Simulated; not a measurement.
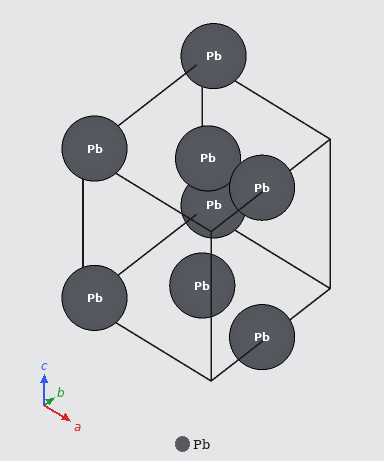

Spheres-only representation of a periodic structure, projected slightly off an axis. The frame is the conventional unit cell; atoms at its boundary are shown with their periodic copies.

Cell parameters: a = 3.61 Å, b = 11.92 Å, c = 3.63 Å, α = 90.00°, β = 119.25°, γ = 90.00°.

What is the number of atoms per cell?

Answer. 4 (lead), counting shared atoms by their share.

Name the space group.

Answer. P2_1 (No. 4), with Pb on 2a and Pb on 2a.

Origin of the cell: a structure listed in the Materials Project. The cell was then strained or its atoms displaced on purpose. A calculation with the program used it as input.

Cost: the PBE single point behind this (4 atoms in its input) took 37 s (wall time) on one thread (processor not recorded). The program was a development build.
